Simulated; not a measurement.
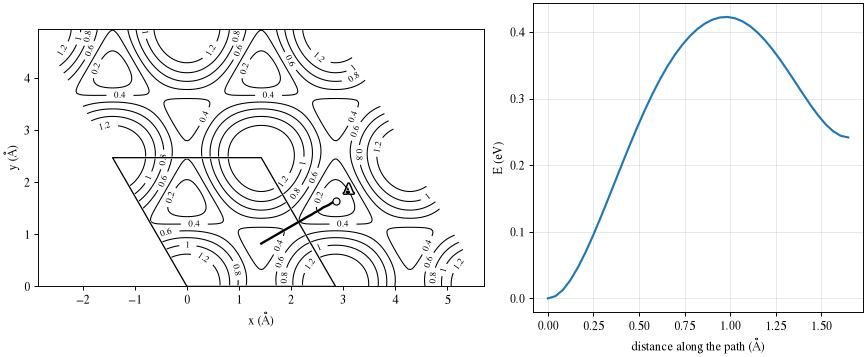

S on an Al(001) slab cut from the P6_3/mmc phase, its upper half relaxed before the scan (36 atoms of substrate and one adsorbate in a 2 × 2 cell). 
- S is moved over the surface cell; relaxed at each place: the height of the adsorbate's atoms; substrate rigid; the origin of the map has the adsorbate above Al33.
- Places are given modulo a cell vector. The map is drawn in real space over the plane of the surface.
- The scan uses a 6 × 6 grid; 10 points were computed and 26 follow by symmetry.
- Places are given in fractions of the 1 × 1 surface cell.
- Energies are in eV, from the lowest grid point.
- Theory: DFT PBE, scalar-relativistic, plane waves, PAW. Settings: cutoff 420 eV, k-mesh 6×6×1, gaussian smearing 0.1 eV, no spin polarisation.

Drawn: contour lines labelled in eV (none above 1.2), a line along the lowest path, the outline of one cell of the 2 × 2 shown, the energy along the path at the right, the start A. Between grid points the surface is interpolated.

Describe the path and its barrier.

The easiest path leads from the well at a threefold hollow over a third-layer Al atom, (2/6, 4/6) of the cell vectors to the well at a threefold hollow over a second-layer Al atom, (4/6, 2/6) of the cell vectors, about 0.24 eV higher. Its highest point lies about 0.42 eV above the bottom of the first well on the interpolated surface, at about (0.93, 0.47) of the cell vectors. Seen from the upper well the barrier is about 0.18 eV. This is the barrier on the constrained surface; relaxing the other coordinates would change it.

PAW datasets: the set soft_1.

The run behind this (37 atoms in its input) took 5.8 min on 4 threads of AMD EPYC 9R45 (Zen 5). The command was `dft run input.yaml --threads 4 --pin off --max-ram 12288MiB --backend cpu --events-out ev --progress --plain --runs-dir out`. The host was shared, so the time is rough. The program was a development build.
